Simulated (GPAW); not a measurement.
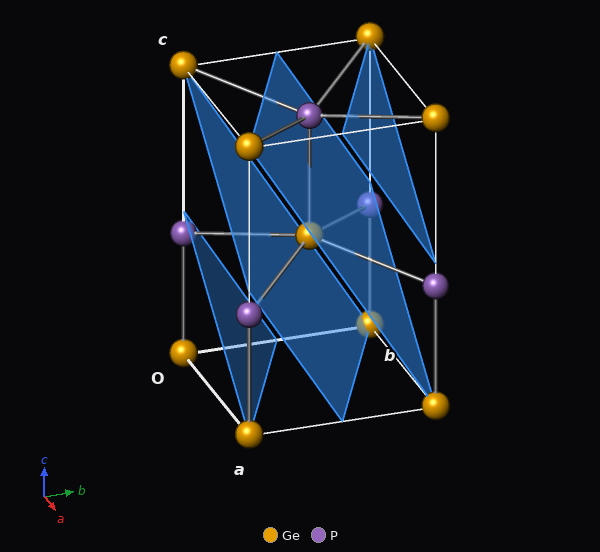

For GeP, a cell listed in the Materials Project, as set up for an electronic-structure calculation: every member of one family of equally spaced planes, hx + ky + lz = a whole number, that cuts the unit cell is shaded (one member passes through the origin O, touching the cell only at an edge or corner). Geometry calculated from the standardised cell; symmetry tolerance 0.002 Å.

a = 3.534 Å, b = 3.534 Å, c = 5.718 Å, α = 90.00°, β = 90.00°, γ = 90.00°.

Index the planes.

Answer. (1 2 2); the opposite sign names the same planes. The member next to the origin meets the axes a at 1, b at 1/2, c at 1/2.

What is the spacing?

Answer. d = 1.383 Å.

Which atoms of the cell lie in these planes (within 0.03 Å)?

Answer. 1 of the 2 Ge.

The space group is I4mm (No. 107). How many reflections hkl are equivalent to this one (itself included), and does it occur?

Answer. 16 reflections are equivalent in the Laue class 4/mmm. The reflection is systematically absent, by the centring.

Cost: the PBE single point behind this (2 atoms in its input) took 45 s of wall time on one thread of AMD EPYC 7R43 (Zen 3). The host was shared with other jobs.
